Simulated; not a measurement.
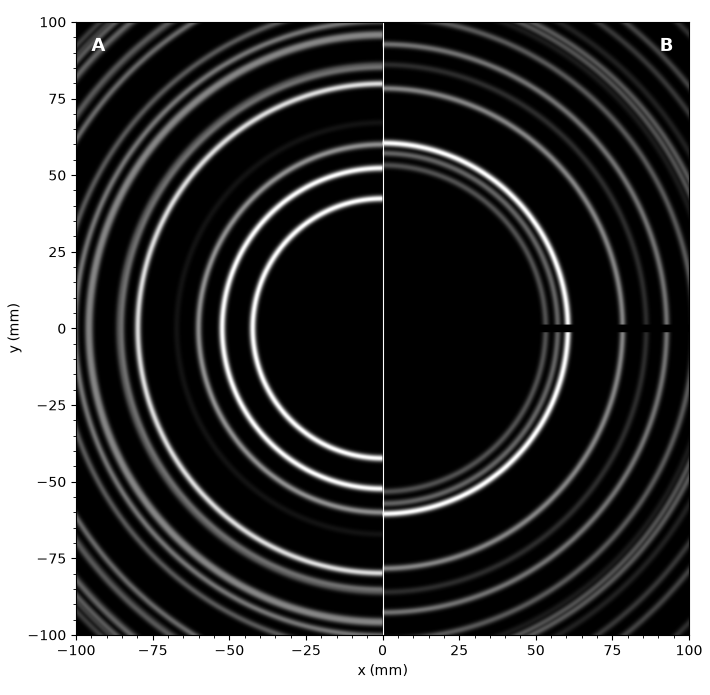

Simulated X-ray powder rings on a flat area detector normal to the beam: λ = 0.2066 Å, sample-to-detector distance 650 mm, axes in mm from the beam centre, beam polarised horizontally, for a fine-grained powder without texture. Kinematic intensities with B = 1.0 Å² for all atoms, without absorption; brightness goes as intensity to the power 0.5, clipped at the top. Reflections closer than the ring width show as one ring. The left and right halves show two different samples, each scaled to its strongest ring.

Structure 1:
```
Ir O
1.0
     4.49000    0.00000    0.00000
     0.00000    4.49000    0.00000
     0.00000    0.00000    3.14000
Ir O
2 4
Direct
  0.00000 0.00000 0.00000
  0.50000 0.50000 0.50000
  0.30770 0.30770 0.00000
  0.19230 0.80770 0.50000
  0.69230 0.69230 0.00000
  0.80770 0.19230 0.50000
```

Structure 2:
```xyz
3
Lattice="2.9194 0.0000 0.0000 -1.4597 2.5283 0.0000 0.0000 0.0000 4.7130" Properties=species:S:1:pos:R:3 pbc="T T T"
Ti    1.4597    0.8428    1.3137
Ti    0.0000    1.6855    3.3993
O     0.0000    0.0000    0.0000
```

All cells are input geometries of electronic-structure calculations (not necessarily at equilibrium).

Which structure gives which half?

Answer. Half A is structure 1 (IrO2): 110 at 42.4 mm (d = 3.17 Å), 101 at 52.3 mm (d = 2.57 Å), 200 at 60.0 mm (d = 2.25 Å), 211 at 79.8 mm (d = 1.692 Å).
Half B is structure 2 (Ti2O): 100 at 53.2 mm (d = 2.53 Å), 002 at 57.2 mm (d = 2.36 Å), 101/011 at 60.5 mm (d = 2.23 Å), 102/012 at 78.3 mm (d = 1.724 Å).

Run times: of two timed runs behind this (inputs of 3 to 6 atoms), the shorter needed 5.2 s of wall time and the longer 12 s, on 2 threads of Arm Neoverse V2 (where recorded). Some hosts were shared, so the times are rough. The program was a development build.
